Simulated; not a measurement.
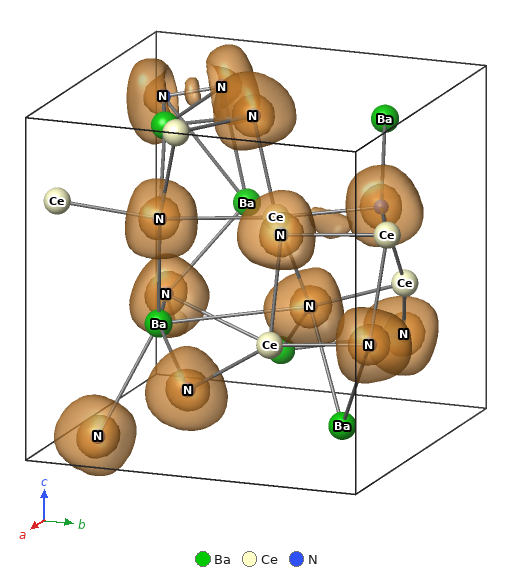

*BaCeN2 (amorphous cell). Isosurface of the electron localisation function at 0.75 (orange), seen slightly off an axis. Only the valence region is drawn (cores and ρ < 0.01 e/Å³ removed). Sticks mark near contacts.*

Not relaxed (largest force component 0.5 eV/Å); computed without spin polarisation; no Hubbard U on the f states and no spin–orbit coupling.

These are results of DFT PBE, scalar-relativistic, plane waves, PAW, not measurements.

Core electrons are frozen (PAW), and the valence fields are smoothed inside the atomic spheres.

Q: Identify the bonds, lone pairs and shells in this picture.

A: The surface consists of one region between bonded N–N atoms (shared pairs), twelve regions wrapped around N (the valence shell of each) and one pocket between the atoms, centred on no nucleus (multi-centre or interstitial), counted in one cell of 24 atoms. Any copies at cell faces, edges or corners count once. Profiles from the grid: N–N (1.34 Å): the ELF peaks at about 0.85 between the atoms. Ce–N (2.19 Å): the ELF peaks at about 0.80 in the valence shell of N, 0.6 Å from its nucleus, and drops to about 0.35 between the two atoms.

The PBE single point behind this (24 atoms in its input) took 63 s (wall time) on 8 threads of Arm Neoverse N1, with a peak memory of 3.9 GiB. Command: `dft run input.yaml --threads 8 --pin off --max-ram 14336MiB --backend cpu --events-out ev --progress --plain --runs-dir out`. The host was shared, and the program was a development build.
